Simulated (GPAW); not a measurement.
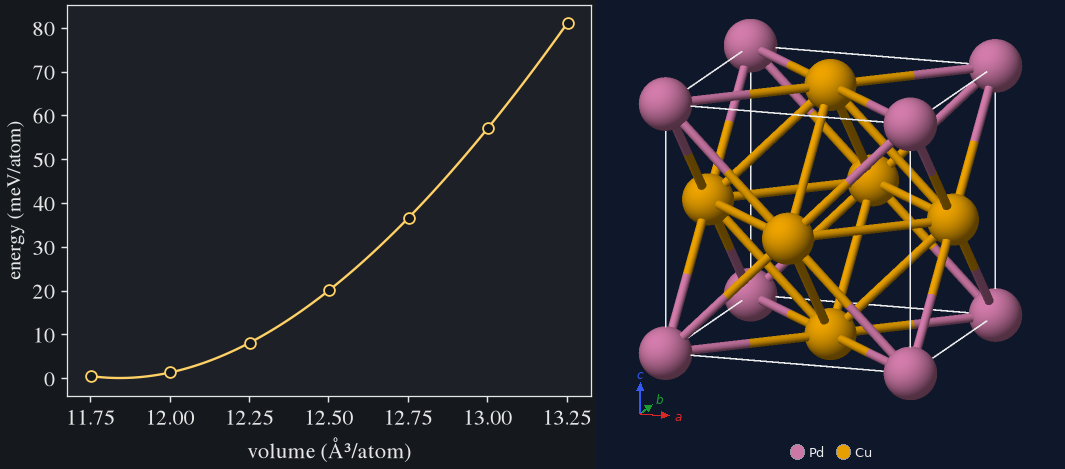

Plotted: energy against volume for Cu₃Pd, space group P4/mmm (No. 123). The conventional cell is drawn beside the plot.

The given structure:
```xyz
4
Lattice="3.6970 0.0000 0.0000 0.0000 3.6970 0.0000 0.0000 0.0000 3.6590" Properties=species:S:1:pos:R:3 pbc="T T T"
Pd    0.0000    0.0000    0.0000
Cu    1.8485    1.8485    0.0000
Cu    1.8485    0.0000    1.8295
Cu    0.0000    1.8485    1.8295
```

Method: PAW DFT in plane waves, on a grid or in atomic orbitals, no spin polarisation; energies at scaled volumes of the given cell, shape and fractions fixed, counted from the fit's minimum, third-order Birch-Murnaghan fit (GPAW 26.7.0). Level: LDA.

k mesh 6×6×6; occupations Fermi–Dirac; smearing width 0.05 eV; potentials GPAW PAW data sets (gpaw data 1.2.1); wave cutoff 600 eV; program settings basis pw.

From this curve and the settings, what does the calculation give for the pressure at the same points?

The pressure falls from 1.31 GPa at volume 11.75 Å³/atom to −16.55 GPa at 13.25 Å³/atom, and changes sign near 11.83 Å³/atom.

```json
{"volume (Å³/atom)": "11.75", "pressure (GPa)": "1.31"}
{"volume (Å³/atom)": "12.00", "pressure (GPa)": "-2.75"}
{"volume (Å³/atom)": "12.25", "pressure (GPa)": "-6.30"}
{"volume (Å³/atom)": "12.50", "pressure (GPa)": "-9.42"}
{"volume (Å³/atom)": "12.75", "pressure (GPa)": "-12.13"}
{"volume (Å³/atom)": "13.00", "pressure (GPa)": "-14.49"}
{"volume (Å³/atom)": "13.25", "pressure (GPa)": "-16.55"}
```

Keep in mind: shape and atomic fractions are frozen while scaling, which makes layered, chain and framework solids too stiff.

Run time: the LDA equation of state behind this (4 atoms in its input) needed 5.3 min (wall time) on one thread of Intel Xeon 6975P-C (Granite Rapids). The host was shared, so the time is rough.
